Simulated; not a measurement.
## Energy of W₃O along a shift of atoms along one path

System: W₃O (8 atoms in the cell).
Method: DFT PBEsol, scalar-relativistic, plane waves, PAW, no spin polarisation.

The 7 runs differ only in the geometry, by a shift of atoms along one path in a fixed cell. The shift s is measured from run 4: W1 moves along the Cartesian direction (0.00, 1.00, 0.00), and W2, W3, W4, W5 and W6 with it in fixed proportion. The structure derives from a Materials Project entry.

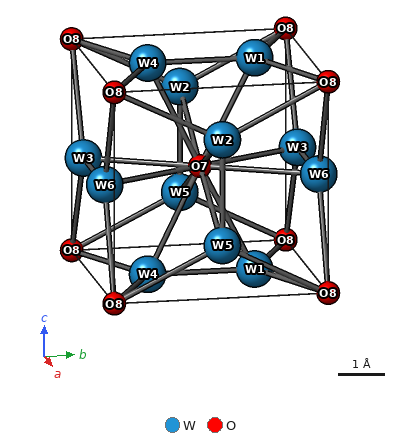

Figure 1. The structure of run 4 (ball-and-stick view of the cell of the calculation, seen slightly off an axis; atoms are numbered from 1 in the order of the input).

**Input of run 4**
```yaml
crystal:
  lattice:
    - [4.831349681, 0.0, 0.0]
    - [0.0, 4.831349681, 0.0]
    - [0.0, 0.0, 4.831349681]
  atoms:
    - { symbol: W, position: [0.5, 0.7551745375, 0.0] }
    - { symbol: W, position: [0.0, 0.5051745375, 0.75] }
    - { symbol: W, position: [0.25, 0.0051745375, 0.5] }
    - { symbol: W, position: [0.5, 0.2551745375, 0.0] }
    - { symbol: W, position: [0.0, 0.5051745375, 0.25] }
    - { symbol: W, position: [0.75, 0.0051745375, 0.5] }
    - { symbol: O, position: [0.5, 0.5, 0.5] }
    - { symbol: O, position: [0.0, 0.0, 0.0] }
basis:
  ecutwfc: 420
kpoints:
  mp_grid: { grid: [8, 8, 8] }
hamiltonian:
  xc: pbesol
scf:
  occupations: { method: gaussian, width: 0.15 }
output:
  forces: true
  stress: true
  eigenvalues: true
```

Command:
```bash
dft run input.yaml --threads 2 --pin off --max-ram 5120MiB --backend cpu --events-out ev --progress --plain --runs-dir out
```

Run 5 differs from it as follows:
```diff
-    - { symbol: W, position: [0.5, 0.7551745375, 0.0] }
-    - { symbol: W, position: [0.0, 0.5051745375, 0.75] }
-    - { symbol: W, position: [0.25, 0.0051745375, 0.5] }
-    - { symbol: W, position: [0.5, 0.2551745375, 0.0] }
-    - { symbol: W, position: [0.0, 0.5051745375, 0.25] }
-    - { symbol: W, position: [0.75, 0.0051745375, 0.5] }
+    - { symbol: W, position: [0.5, 0.7577618062, 0.0] }
+    - { symbol: W, position: [0.0, 0.5077618062, 0.75] }
+    - { symbol: W, position: [0.25, 0.0077618062, 0.5] }
+    - { symbol: W, position: [0.5, 0.2577618062, 0.0] }
+    - { symbol: W, position: [0.0, 0.5077618062, 0.25] }
+    - { symbol: W, position: [0.75, 0.0077618062, 0.5] }
```

**Results, with one run withheld**

| run | shift s of W1 (Å) | free energy per atom, from the lowest run given (meV) | pressure (GPa) | force along the path (eV/Å) |
| --- | --- | --- | --- | --- |
| 1 | −0.1250 | 0.00 | 0.04 | −0.890 |
| 2 | −0.0750 | 4.17 | −0.02 | −0.445 |
| 3 | −0.0125 | 5.47 | −0.04 | 0.111 |
| 4 | 0.0000 | 5.21 | −0.03 | 0.222 |
| 5 | 0.0125 | ? | ? | ? |
| 6 | 0.0500 | 2.43 | 0.01 | 0.667 |
| 7 | 0.0625 | 1.30 | 0.02 | 0.779 |

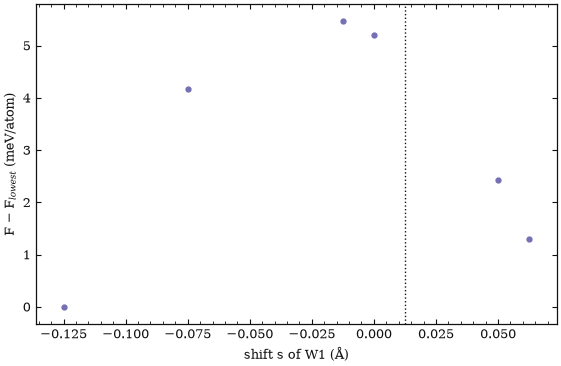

Figure 2. Free energy per atom of the runs given; the dotted line marks run 5.

Fit the runs given and predict run 5.

A cubic polynomial in the coordinate, fitted to the 6 runs given, misses them by under 0.01 meV per atom. With x = s + 0.0167, it reads F = 5.5194 − 9.2639 x − 555.83 x² + 2.5892 x³ (meV per atom). At run 5 it gives 4.78 meV per atom, and the run itself gives 4.78. The slope of the fit gives a force −dF/ds of 0.334 eV/Å along the path (summed over the atoms that move), and the printed forces give 0.334 eV/Å. The fit has no minimum inside this range.

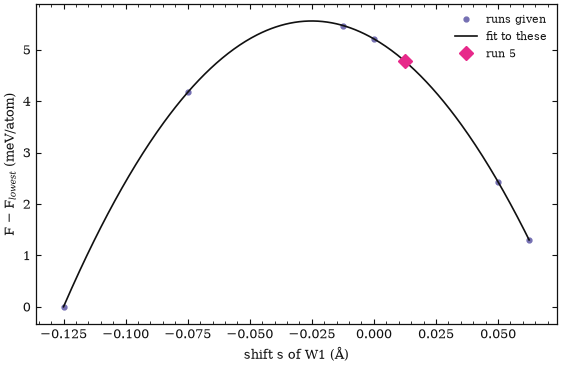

Figure 3. The fit and the withheld run.

**Output, shortened to warnings, some set-up lines, iterations and results (run 5)**
```
Basis set: ecut = 420 eV, 2205 PW (Γ), exchange–correlation on 72×72×72 points (8 copies of the dense FFT grid, shifted against one another)
Symmetry: 8 space group operations
k-points: 75 of 512 (time reversal used)
Initial density: superposition of atomic densities (neutral atoms: chi_scale 0, normalization atom), corrected by the library's trained network
[...]
SCF iter   1: F=—  HF=-62649.487809 eV  |F-HF|=—  |Δ(HF+E_count)|=         —  Δρ=3.07e-2  dr2=9.71e-1  ethr=1.77e-3  ⟨swp⟩=4.7  Hψ=16121  notcnv=0
SCF iter   2: F=—  HF=-62649.353169 eV  |F-HF|=—  |Δ(HF+E_count)|=   1.35e-1  Δρ=1.30e-2  dr2=1.86e-1  ethr=1.01e-3  ⟨swp⟩=2.0  Hψ=5365  notcnv=0  defer=13
SCF iter   3: F=—  HF=-62649.320762 eV  |F-HF|=—  |Δ(HF+E_count)|=   3.24e-2  Δρ=1.86e-3  dr2=2.15e-3  ethr=1.93e-4  ⟨swp⟩=2.0  Hψ=5728  notcnv=0  defer=13
SCF iter   4: F=—  HF=-62649.320492 eV  |F-HF|=—  |Δ(HF+E_count)|=   2.70e-4  Δρ=1.47e-4  dr2=1.75e-5  ethr=2.24e-6  ⟨swp⟩=2.3  Hψ=6027  notcnv=0  defer=13
SCF iter   5: F=—  HF=-62649.320530 eV  |F-HF|=—  |Δ(HF+E_count)|=   3.80e-5  Δρ=3.90e-5  dr2=2.29e-6  ethr=1.82e-8  ⟨swp⟩=2.3  Hψ=6712  notcnv=0  defer=60
SCF iter   6: F=—  HF=-62649.320529 eV  |F-HF|=—  |Δ(HF+E_count)|=   5.35e-7  Δρ=7.02e-6  dr2=1.06e-7  ethr=2.39e-9  ⟨swp⟩=2.1  Hψ=6019  notcnv=0  defer=64
SCF iter   7: F=-62649.320529 eV  HF=-62649.320529 eV  |F-HF|=2.98e-10  |Δ(HF+E_count)|=   2.13e-8  Δρ=1.18e-6  dr2=1.28e-9  ethr=1.04e-10  ⟨swp⟩=9.3  Hψ=15714  notcnv=0
SCF 1 converged in 7 iterations: F = -62649.320529 eV  dr2 = 1.28e-9
SCF converged after 7 iterations
Free energy (F): -62649.320529 eV
Harris-Foulkes:  -62649.320529 eV  (|F-HF|=2.98e-10)
Internal energy: -62649.243155 eV  (E = F + TS)
E sigma→0 (E₀):  -62649.281842 eV
Entropy (-TS):   -0.077374 eV (-9.672 meV/atom)
Fermi energy:    19.941678 eV
--- Per-component energies (eV) ---
  E_band       = -583.327120
  E_kinetic    = 3043.682358
  E_local      = -4401.255865  (includes V_loc(G=0)·N_el)
  E_nonlocal   = 126.149246
  E_hartree    = 1546.582359
  E_xc         = -1732.295434
  E_vxc        = -1612.908745  (∫ρ·V_xc dr)
  E_paw        = -50919.630335  (= ΣΔE_a)
  E_vpaw       = -832.163656  (= ΣTr[D̂ρ^β])
  E_aug_tail   = 0.003934  (compensation charges beyond the density's cutoff)
  E_ewald      = -10313.880747
  E_core_change = 1.401329  (= ΣΔE_core)
  E_smearing   = -0.077374  (= −TS)
  E_closure    = 0.000000  (closes the sum)
  Σ components = -62649.320529   (vs F -62649.320529, Δ=0.00e0)
--- Forces (eV/Å), atoms counted from 1 ---
  atom   1  W      0.00000000     0.04347808     0.00000000
  atom   2  W      0.00000000     0.06166883    -0.00305386
  atom   3  W     -0.00305386     0.06166883     0.00000000
  atom   4  W     -0.00000000     0.04347808     0.00000000
  atom   5  W      0.00000000     0.06166883     0.00305386
  atom   6  W      0.00305386     0.06166883     0.00000000
  atom   7  O      0.00000000    -0.16681998     0.00000000
  atom   8  O      0.00000000    -0.16681998     0.00000000
  max |Σ_I F_I| component: 8.50e-6 eV/Å
--- Stress (GPa, compression-positive) ---
       -0.022484       0.000000       0.000000
        0.000000      -0.038368       0.000000
        0.000000       0.000000      -0.022484
  P = ⅓ Tr σ = -0.0278 GPa (-0.278 kbar)
```

Notes: Spin–orbit coupling is left out, which matters for W.

Run times: 7 timed runs behind this (PBEsol single point; inputs of 8 atoms) took 39 to 41 s of wall time each (median 40 s), on 2 threads of Intel Xeon at 2.5 GHz (Skylake/Cascade Lake). The hosts were shared, and the program was a development build.
